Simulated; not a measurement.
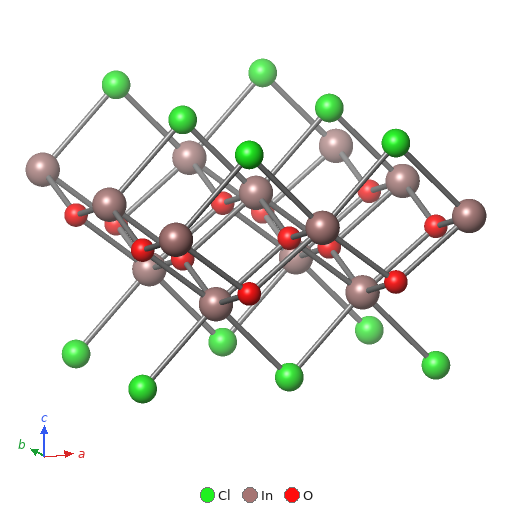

System: InClO (a slab or sheet, periodic in two directions). The picture shows the slab (repeated in the plane, vacuum cut away).

The given structure:
```xyz
6
Lattice="3.5555 0.0000 0.0000 0.0000 4.1134 0.0000 0.0000 0.0000 37.2855" Properties=species:S:1:pos:R:3 pbc="T T T"
Cl    0.0000    2.0567   15.8094
In    1.7777    2.0567   17.6286
O     1.7777    0.0000   18.2714
O     0.0000    2.0567   19.0141
In    0.0000    0.0000   19.6569
Cl    1.7777    0.0000   21.4761
```

Computed with an electronic-structure code: a free-standing sheet under strain in its plane, atoms relaxed at each strain, energy counts from the given unstrained cell, the sheet is isolated along c, plane waves with PAW datasets, Γ-centred k mesh. Level: PBE with D3(BJ), no spin polarisation.

- wave cutoff: 420 eV
- k mesh: 6×6×1
- occupations: Gaussian
- smearing width: 0.02 eV
- boundary: isolated
- strain kind: along x

What does the calculation give for the energy change against strain? The strain takes the values −2, 0, 2, 5 %.

The energy rises on both sides of the starting structure, which is therefore the lowest of these points. The energy change is 18 meV/cell at strain −2 % and 102 meV/cell at 5 %; the lowest computed point is at strain 0 % (0 meV/cell), and no other minimum shows among the points.

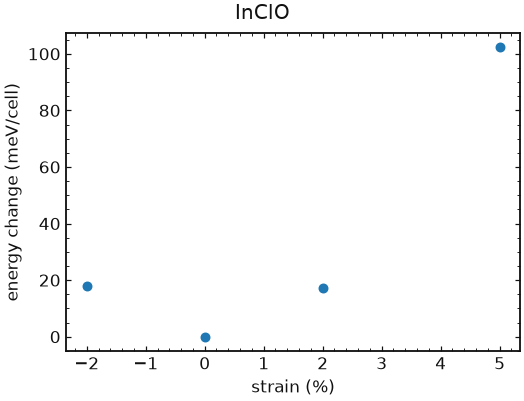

Keep in mind: xc potential rough in thin density.

Wall times with 6 atoms in the input: PBE+D3(BJ) cell relaxation, 2.1 min; PBE+D3(BJ) relaxation (3 runs), 2.1 to 2.6 min each. They ran on 2 threads (processor not recorded). Launch command: `dft run input.yaml --threads 2 --pin off --max-ram 6144MiB --backend cpu --events-out ev --progress --plain --runs-dir out`. This isn't a like-for-like benchmark. The program was a development build.
